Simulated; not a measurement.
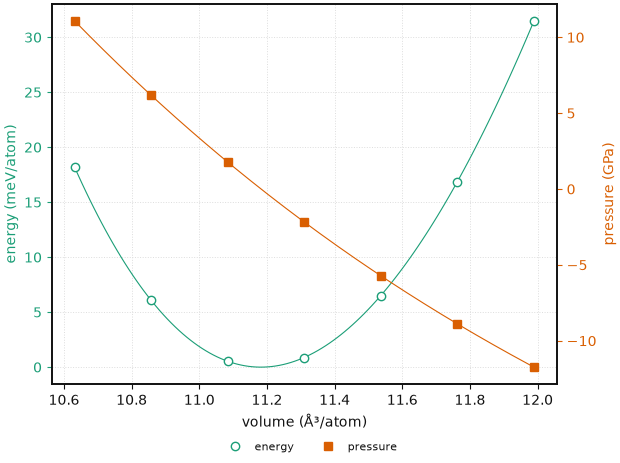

**Figure.** Energy and pressure against volume for GaN, space group P6_3mc (No. 186).

A third-order Birch–Murnaghan fit gives V0 = 11.18 Å³/atom, B0 = 196 GPa and B′ = 4.4. The energy is 18.19 meV/atom at volume 10.63 Å³/atom and 31.44 meV/atom at 11.99 Å³/atom; the lowest computed point is at volume 11.08 Å³/atom (0.55 meV/atom), in a single well. The pressure falls from 11.07 GPa at volume 10.63 Å³/atom to −11.74 GPa at 11.99 Å³/atom, and changes sign near 11.19 Å³/atom.

Method: plane-wave DFT, no spin polarisation; energies at scaled volumes of the given cell, shape and fractions fixed, counted from the fit's minimum, third-order Birch-Murnaghan fit. Level: PBEsol with D3(BJ).

```tsv
setting	value
k mesh	10×10×5
occupations	Fermi–Dirac
smearing width	0.05 eV
potentials	built-in PAW
wave cutoff	420 eV
density cutoff	1680 eV
```

Cell as given: a = 3.180 Å, b = 3.180 Å, c = 5.166 Å, α = 90.00°, β = 90.00°, γ = 120.00°; 4 atoms.

Caveats: shape and atomic fractions are frozen while scaling, which makes layered, chain and framework solids too stiff.

Time and hardware: a run of the PBEsol+D3(BJ) equation of state behind this (4 atoms in its input) took 11 s on 2 threads of Intel Xeon Platinum 8559C (Emerald Rapids). The host was shared, and the program was a development build.
